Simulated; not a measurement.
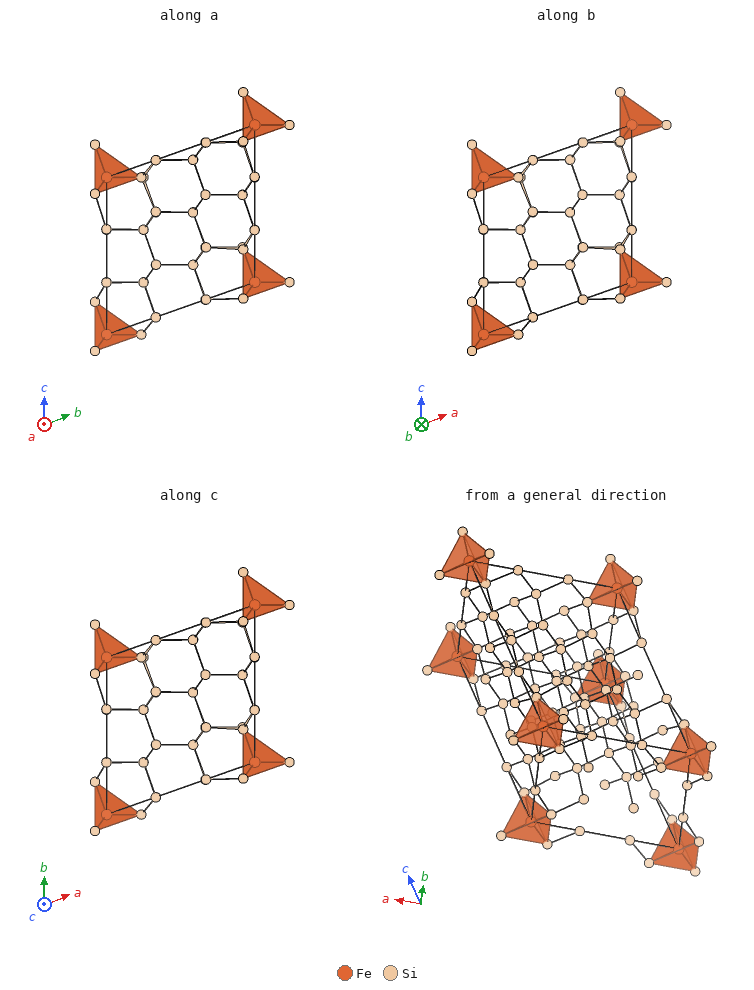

Structure drawing (polyhedral), viewed along the a axis, along the b axis, along the c axis and from a general direction. Thin lines show the simulation cell, with boundary atoms drawn in all their periodic places. Some neighbours outside the box are added.

Treated as bonds: Fe–Si up to 3.16 Å, Si–Si up to 2.58 Å (cut-off distances).

The composition is FeSi$_{53}$.

What is the coordination of Fe?

Answer. Four Si in a tetrahedral arrangement.

How far does the bonding extend?

Answer. The bonds build a three-dimensional framework.

Describe the polyhedral units and how they are joined.

Answer. The polyhedra are FeSi4 tetrahedra; they share no atoms with one another.

The structure was taken from a structure as deposited in the Crystallography Open Database, repeated into a supercell with a point defect put in. The atoms were relaxed in a fixed cell with DFT, PBE, plane-wave PAW, scalar-relativistic.

The run behind this (54 atoms in its input) took 3.1 min (wall time) on 4 threads of Intel Xeon Platinum 8259CL (Skylake/Cascade Lake), with a peak memory of 4.9 GiB. The host was shared, and the program was a development build.
